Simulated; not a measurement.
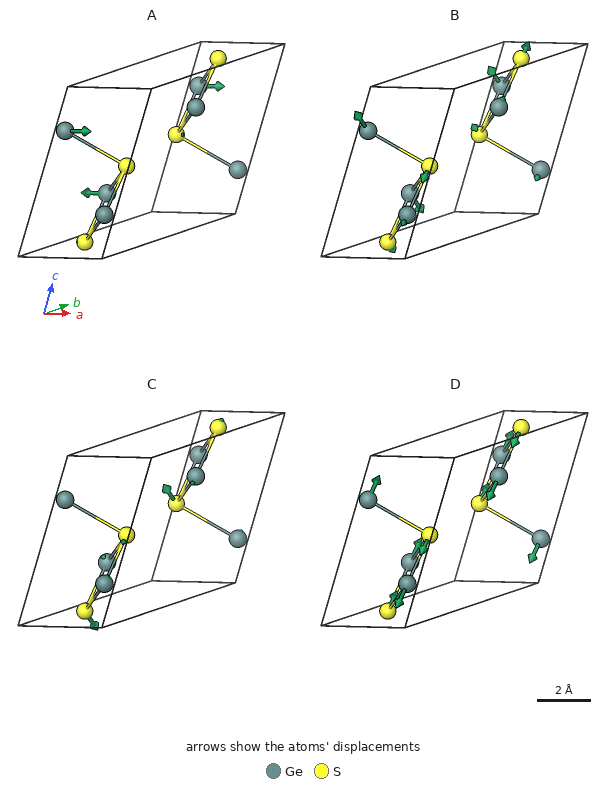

Four modes of a crystal of GeS at the zone centre of a doubled cell, in no order (one member of each degenerate set). The green arrows give the relative displacements of the atoms. A ball-and-stick model of the cell of the calculation, seen from a free direction.

Level of theory: DFT PBE+D3(BJ), scalar-relativistic, plane waves, PAW. Set-up: plane-wave cutoff 420 eV; k-point mesh 10 × 10 × 10; occupations gaussian; smearing width 0.03 eV; no spin polarisation.

Frequencies are those without the non-analytic (LO–TO) term.

Question: Order them from the lowest to the highest frequency (imaginary ones first).

Answer: A (77 cm⁻¹), D (103 cm⁻¹), B (156 cm⁻¹), C (225 cm⁻¹). A, doubly degenerate: All motion is along a of the drawn cell; atoms of one kind move against one another, with no net shift of any sublattice. D, non-degenerate: All motion is along [1 −1 −1] of the drawn cell; atoms of one kind move against one another, with no net shift of any sublattice; it mainly bends the Ge–S bonds; the kinetic energy is shared as Ge 78 %, S 22 %. B, doubly degenerate: Atoms of one kind move against one another, with no net shift of any sublattice; the kinetic energy is shared as Ge 81 %, S 19 %. C, doubly degenerate: Atoms of one kind move against one another, with no net shift of any sublattice; the kinetic energy is shared as S 86 %, Ge 14 %. Not drawn: 3 imaginary levels (131i cm⁻¹, 114i cm⁻¹, 38i cm⁻¹), so the structure is unstable.

Time and hardware: the PBE+D3(BJ) phonon run behind this took 11 min of wall time on 2 threads of Arm Neoverse V1, with a peak memory of 1.8 GiB. Command: `dft run input.yaml --threads 2 --pin off --max-ram 5120MiB --backend cpu --events-out ev --progress --plain --runs-dir out`. The host was shared, so the time is rough. The program was a development build.
